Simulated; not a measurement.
## Mending a single-point calculation on Al2O3

System: Al2O3 (P1, 5 atoms in the cell).
Method of the first run: DFT, LDA, plane waves, PAW, Ueff = 20 eV on Al p, no spin polarisation.

The structure derives from a Materials Project entry. Some settings of this run were made unusual or wrong on purpose. Text and figures count atoms from 1; the logs count them from 0 in places.

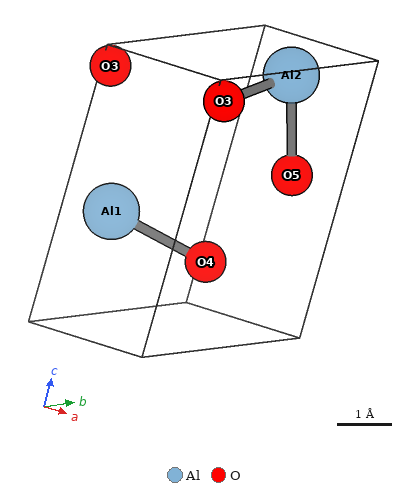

Figure 1. The structure as given in the input (ball-and-stick view of the cell of the calculation, set on other vectors, seen at an oblique angle; atoms are numbered from 1 in the order of the input). Near neighbours in the crystal (not all of them lie inside the picture): Al has 6 O at 1.88 to 2.08 Å; Al has 5 O at 1.74 to 1.91 Å; O has 3 Al at 1.74 to 1.75 Å; O has 4 Al at 1.88 to 2.08 Å.

### The input, the first run
```yaml
crystal:
  lattice:
    - [1.5115733163, 0.8727072611, 5.5844786585]
    - [-1.5115733163, 0.8727072611, 5.5844786585]
    - [0.0, -1.7454145222, 5.5844786585]
  atoms:
    - { symbol: Al, position: [0.8070175507, 0.7491257342, 0.8649093672] }
    - { symbol: Al, position: [0.3066577902, 0.3588493803, 0.2544662001] }
    - { symbol: O, position: [0.9718568122, 1.0208464073, 0.9228672171] }
    - { symbol: O, position: [0.4178961341, 0.4015633905, 0.4342288777] }
    - { symbol: O, position: [0.1935706928, 0.1705269969, 0.2166143887] }
basis:
  ecutwfc: 520.0
kpoints:
  mp_grid: { grid: [9, 9, 9] }
hamiltonian:
  xc: lda
  hubbard: { sites: [{ species: Al, l: p, u_eff: 20.0 }] }
scf:
  occupations: { method: gaussian, width: 0.05 }
  max_iter: 75
output:
  forces: true
  eigenvalues: true
  stress: true
```

Command:
```bash
dft run input.yaml --threads 1 --pin off --max-ram 2048MiB --backend cpu --events-out ev --progress --plain --runs-dir out
```

Hardware: 1 thread of Intel Xeon (Granite Rapids), 32 GiB of memory available, shared host.

### Output, shortened to warnings, some set-up lines, iterations and results (the first run)
```
Basis set: ecut = 520 eV, 1209 PW (Γ), FFT grids on a1−a3, a2−a3, a3
Symmetry: 1 space group operations
k-points: 365 of 729 (time reversal used)
Initial density: superposition of atomic densities (chi_scale 0.1, normalization cell, long waves of neutral atoms under a Hubbard term (reshape's long-wave potential 0.01 eV rms, cloud 1.87 Å wide))
[...]
SCF iter   1: F=—  HF=-2686.677945 eV  |F-HF|=—  |Δ(HF+E_count)|=         —  Δρ=1.88e-1  dr2=1.46e1  ethr=3.10e-3  ⟨swp⟩=7.4  Hψ=38708  notcnv=0
SCF iter   2: F=—  HF=-2682.017651 eV  |F-HF|=—  |Δ(HF+E_count)|=    4.66e0  Δρ=8.06e-2  dr2=1.17e0  ethr=3.10e-3  ⟨swp⟩=3.7  Hψ=19640  notcnv=0  defer=365
SCF iter   3: F=—  HF=-2681.646521 eV  |F-HF|=—  |Δ(HF+E_count)|=   3.71e-1  Δρ=2.36e-2  dr2=1.22e-1  ethr=3.10e-3  ⟨swp⟩=2.5  Hψ=14366  notcnv=0  defer=365
SCF iter   4: F=—  HF=-2681.619290 eV  |F-HF|=—  |Δ(HF+E_count)|=   2.72e-2  Δρ=4.41e-3  dr2=6.18e-3  ethr=5.10e-4  ⟨swp⟩=3.1  Hψ=11667  notcnv=0  defer=365
SCF iter   5: F=—  HF=-2681.617534 eV  |F-HF|=—  |Δ(HF+E_count)|=   1.76e-3  Δρ=8.77e-4  dr2=1.17e-4  ethr=2.58e-5  ⟨swp⟩=2.1  Hψ=10969  notcnv=0  defer=365
SCF iter   6: F=—  HF=-2681.617547 eV  |F-HF|=—  |Δ(HF+E_count)|=   1.26e-5  Δρ=2.38e-4  dr2=2.53e-5  ethr=4.86e-7  ⟨swp⟩=2.0  Hψ=10386  notcnv=0  defer=365
SCF iter   7: F=—  HF=-2681.617551 eV  |F-HF|=—  |Δ(HF+E_count)|=   4.18e-6  Δρ=1.03e-4  dr2=3.00e-6  ethr=1.05e-7  ⟨swp⟩=2.1  Hψ=9920  notcnv=0  defer=365
SCF iter   8: F=—  HF=-2681.617551 eV  |F-HF|=—  |Δ(HF+E_count)|=   1.64e-7  Δρ=5.46e-5  dr2=1.13e-6  ethr=1.25e-8  ⟨swp⟩=2.0  Hψ=9826  notcnv=0  defer=365
SCF iter   9: F=-2681.617551 eV  HF=-2681.617551 eV  |F-HF|=3.25e-8  |Δ(HF+E_count)|=   1.97e-7  Δρ=8.59e-6  dr2=2.47e-8  ethr=4.17e-10  ⟨swp⟩=9.7  Hψ=36426  notcnv=0
SCF 1 converged in 9 iterations: F = -2681.617551 eV  dr2 = 2.47e-8
SCF converged after 9 iterations
Free energy (F): -2681.617551 eV
Harris-Foulkes:  -2681.617551 eV  (|F-HF|=3.25e-8)
Internal energy: -2681.617551 eV  (E = F + TS)
E sigma→0 (E₀):  -2681.617551 eV
Fermi energy:    10.701264 eV
--- Per-component energies (eV) ---
  E_band       = 56.054188
  E_kinetic    = 604.613034
  E_local      = -1062.168024  (includes V_loc(G=0)·N_el)
  E_nonlocal   = 172.107863
  E_hartree    = 401.354787
  E_xc         = -305.167220
  E_vxc        = -350.097272  (∫ρ·V_xc dr)
  E_hubbard    = 14.791414  (on-site DFT+U / exact-exchange correction)
  E_vhub       = 12.267149  (the Hubbard potential's part of the band-sum identity)
  E_paw        = -1332.064699  (= ΣΔE_a)
  E_vpaw       = -123.380738  (= ΣTr[D̂ρ^β])
  E_aug_tail   = 0.002461  (compensation charges beyond the density's cutoff)
  E_ewald      = -1175.489365
  E_core_change = 0.402198  (= ΣΔE_core)
  E_smearing   = -0.000000  (= −TS)
  E_closure    = 0.000000  (closes the sum)
  Σ components = -2681.617551   (vs F -2681.617551, Δ=0.00e0)
--- Forces (eV/Å), atoms counted from 1 ---
  atom   1  Al    -0.23225100     0.45086182     0.14788700
  atom   2  Al     0.40125086    -0.63206347    -0.10455520
  atom   3  O      0.12073970    -0.57096002    -0.00521525
  atom   4  O     -0.22109442     0.28276587     0.12093455
  atom   5  O     -0.06864552     0.46938963    -0.15907848
  max |Σ_I F_I| component: 2.74e-5 eV/Å
--- Stress (GPa, compression-positive) ---
        3.486646       2.059304       1.870746
        2.059303      10.548140      -0.777825
        1.870745      -0.777827      19.519344
  P = ⅓ Tr σ = 11.1847 GPa (111.847 kbar)
Occupation matrices written to [file]
```

### What went wrong, and how is the input to be mended?

This input holds a deliberate fault: an enormous or negative U (`hamiltonian.hubbard`). Such a U lies far outside the physical range. The run converged all the same; its numbers are those of the faulty input and shouldn't be used.

A run of the same system that converges differs from this input as follows (lines with − go, lines with + come):
```diff
-  hubbard: { sites: [{ species: Al, l: p, u_eff: 20.0 }] }
-  max_iter: 75
```

### Output, shortened to warnings, some set-up lines, iterations and results (the second run)
```
Basis set: ecut = 520 eV, 1209 PW (Γ), FFT grids on a1−a3, a2−a3, a3
Symmetry: 1 space group operations
k-points: 365 of 729 (time reversal used)
Initial density: superposition of atomic densities (neutral atoms: chi_scale 0, normalization atom), corrected by the library's trained network
[...]
SCF iter   1: F=—  HF=-2699.165072 eV  |F-HF|=—  |Δ(HF+E_count)|=         —  Δρ=1.53e-2  dr2=9.15e-2  ethr=1.77e-3  ⟨swp⟩=5.9  Hψ=35710  notcnv=0
SCF iter   2: F=—  HF=-2699.138451 eV  |F-HF|=—  |Δ(HF+E_count)|=   2.66e-2  Δρ=3.34e-3  dr2=2.93e-3  ethr=3.81e-4  ⟨swp⟩=3.0  Hψ=14106  notcnv=0  defer=365
SCF iter   3: F=—  HF=-2699.137423 eV  |F-HF|=—  |Δ(HF+E_count)|=   1.03e-3  Δρ=1.19e-3  dr2=2.74e-4  ethr=1.22e-5  ⟨swp⟩=2.0  Hψ=9113  notcnv=0
SCF iter   4: F=—  HF=-2699.137311 eV  |F-HF|=—  |Δ(HF+E_count)|=   1.13e-4  Δρ=6.69e-5  dr2=1.78e-6  ethr=1.14e-6  ⟨swp⟩=2.0  Hψ=9175  notcnv=0
SCF iter   5: F=—  HF=-2699.137310 eV  |F-HF|=—  |Δ(HF+E_count)|=   8.82e-7  Δρ=1.77e-5  dr2=6.37e-8  ethr=7.42e-9  ⟨swp⟩=2.0  Hψ=9107  notcnv=0
SCF iter   6: F=-2699.137310 eV  HF=-2699.137310 eV  |F-HF|=4.58e-9  |Δ(HF+E_count)|=   8.04e-9  Δρ=5.02e-6  dr2=6.50e-9  ethr=2.66e-10  ⟨swp⟩=2.1  Hψ=21165  notcnv=0
SCF 1 converged in 6 iterations: F = -2699.137310 eV  dr2 = 6.50e-9
SCF converged after 6 iterations
Free energy (F): -2699.137310 eV
Harris-Foulkes:  -2699.137310 eV  (|F-HF|=4.58e-9)
Internal energy: -2699.137310 eV  (E = F + TS)
E sigma→0 (E₀):  -2699.137310 eV
Fermi energy:    9.893642 eV
--- Per-component energies (eV) ---
  E_band       = 18.679614
  E_kinetic    = 587.359166
  E_local      = -1027.238745  (includes V_loc(G=0)·N_el)
  E_nonlocal   = 170.719411
  E_hartree    = 377.176949
  E_xc         = -301.444625
  E_vxc        = -345.195422  (∫ρ·V_xc dr)
  E_paw        = -1330.624718  (= ΣΔE_a)
  E_vpaw       = -121.320775  (= ΣTr[D̂ρ^β])
  E_aug_tail   = 0.002420  (compensation charges beyond the density's cutoff)
  E_ewald      = -1175.489365
  E_core_change = 0.402198  (= ΣΔE_core)
  E_smearing   = -0.000000  (= −TS)
  E_closure    = 0.000000  (closes the sum)
  Σ components = -2699.137310   (vs F -2699.137310, Δ=0.00e0)
--- Forces (eV/Å), atoms counted from 1 ---
  atom   1  Al    -0.42841257     0.80116151     0.13060063
  atom   2  Al     0.41488586    -0.67633118    -0.06706701
  atom   3  O      0.13651881    -0.57191580     0.01032271
  atom   4  O     -0.15034595     0.12495543     0.07258141
  atom   5  O      0.02735304     0.32212561    -0.14644422
  max |Σ_I F_I| component: 6.48e-6 eV/Å
--- Stress (GPa, compression-positive) ---
       -7.716003       2.116559       1.553114
        2.116559      -0.611358      -0.395995
        1.553113      -0.395995       9.807472
  P = ⅓ Tr σ = 0.4934 GPa (4.934 kbar)
```

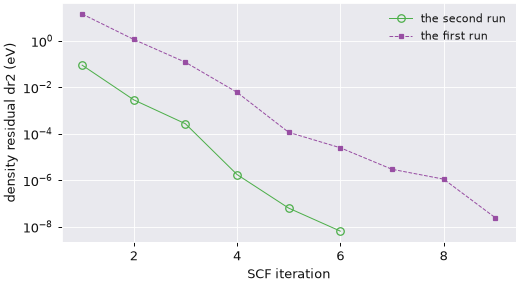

Figure 2. Convergence of the two runs: density residual dr2 against the SCF iteration. The second run takes 6 iterations in all, and the first run takes 9.

### The two runs side by side

```tsv
quantity	the first run	the second run
outcome	converged	converged
free energy per atom (eV)	−536.3235	−539.8275
gap on the mesh (eV)	3.27	4.09
pressure (GPa)	11.18	0.49
largest force (eV/Å)	0.756	0.918
SCF iterations	9	6
irreducible k-points	365	365
plane waves at Γ	1209	1209
wall time (shared host)	29 s	15 s
```

The total energies belong to different models, so their difference says nothing on which is more stable or more accurate. The gap on the mesh goes from 3.27 to 4.09 eV. The pressure goes from 11.18 to 0.49 GPa. The largest force goes from 0.756 to 0.918 eV/Å. The SCF takes 6 iterations against 9. On the same kind of shared host the second run took about 0.5 times as long. The two runs start from different initial densities, which also moves the count.
